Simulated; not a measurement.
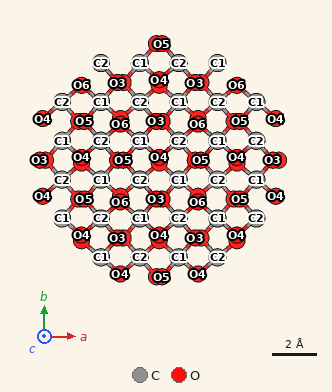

This is the input geometry for a relaxation of crystalline CO2 (built on the measured structure type). Style: ball-and-stick. Shown: the atoms within 5.8 Å of the atom that moves most (axes of the conventional cell (2 times the calculation's cell)), along the c axis. Lengths and directions refer to the drawn axes.

These are results of an electronic-structure code, DFT, PBE, plane waves, PAW, not measurements.

Input file:
```yaml
crystal:
  lattice:
    - [-1.7759, 1.7759, 2.9592]
    - [1.7759, -1.7759, 2.9592]
    - [1.7759, 1.7759, -2.9592]
  atoms:
    - { symbol: C, position: [0.0, 0.0, 0.0] }
    - { symbol: C, position: [0.75, 0.25, 0.5] }
    - { symbol: O, position: [0.375, 0.339, 0.464] }
    - { symbol: O, position: [0.661, 0.125, 0.036] }
    - { symbol: O, position: [0.875, 0.911, 0.536] }
    - { symbol: O, position: [0.089, 0.625, 0.964] }
kpoints:
  mp_grid: { grid: [10, 10, 10] }
hamiltonian:
  xc: pbe
scf:
  occupations: { method: fermi_dirac, width: 0.02 }
relax:
  f_tol: 0.005
  cell: {}
```

Run as
```bash
dft run input.yaml --threads 4 --pin off --max-ram 7372MiB --backend cpu --events-out ev --progress --plain --runs-dir out
```

**Where does the relaxation end?**

The largest moves relative to the cell, 0.20 Å, are those of O3, O4, O5 and O6. O6 goes along −b. C stays in place. The volume changes by +26.0 %, with a = b 3.552 → 3.964 Å (+11.6 %), c 5.918 → 5.984 Å (+1.1 %). Some distances before and after: C1–O3 1.383 → 1.402 Å. Among the angles between lasting bonds that change: C1–O5–C2 113.3° → 124.6°. The space group stays I-42d (No. 122). Over 10 accepted moves (14 points after the start) the energy falls by 223 meV per atom. The largest force component goes from 1.4 to 0.00043 eV/Å. The pressure goes from 38.02 to 0.00 GPa. The line search rejected the trial step at point 3 of the run, counted from 0. At 3 points the geometry stayed and the basis and grid were re-selected for the new cell (energy shift of 31.2 meV per atom at most each time).

Step by step:

```csv
step,"E − E(0), meV/atom","largest force component, eV/Å","pressure, GPa","volume, Å³/atom",note
0,0.00,1.4111,38.02,6.222,
1,-159.55,0.6162,9.46,7.023,
2,-183.70,0.2162,-0.10,7.452,
3,-183.57,0.2622,4.73,7.426,rejected
4,-184.53,0.0465,0.42,7.486,
5,-184.52,0.0023,-0.08,7.522,
6,-184.54,0.0015,-0.02,7.520,
7,-215.75,0.0179,5.25,7.520,"same geometry, new basis"
8,-220.00,0.0168,1.45,7.729,
9,-219.83,0.0206,-0.10,7.819,
10,-219.79,0.0045,0.04,7.824,
11,-222.68,0.0051,0.16,7.824,"same geometry, new basis"
12,-222.63,0.0022,-0.02,7.838,
13,-222.64,0.0004,0.00,7.837,
14,-222.72,0.0004,0.00,7.837,"same geometry, new basis"
```

The end point in the same view:

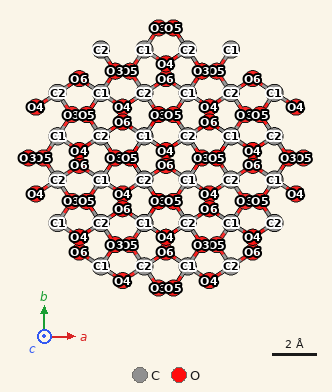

The PBE relaxation behind this (6 atoms in its input) needed 31 s on 4 threads of Arm Neoverse V1, with a peak memory of 0.45 GiB. The host was shared with other jobs. The program was a development build.
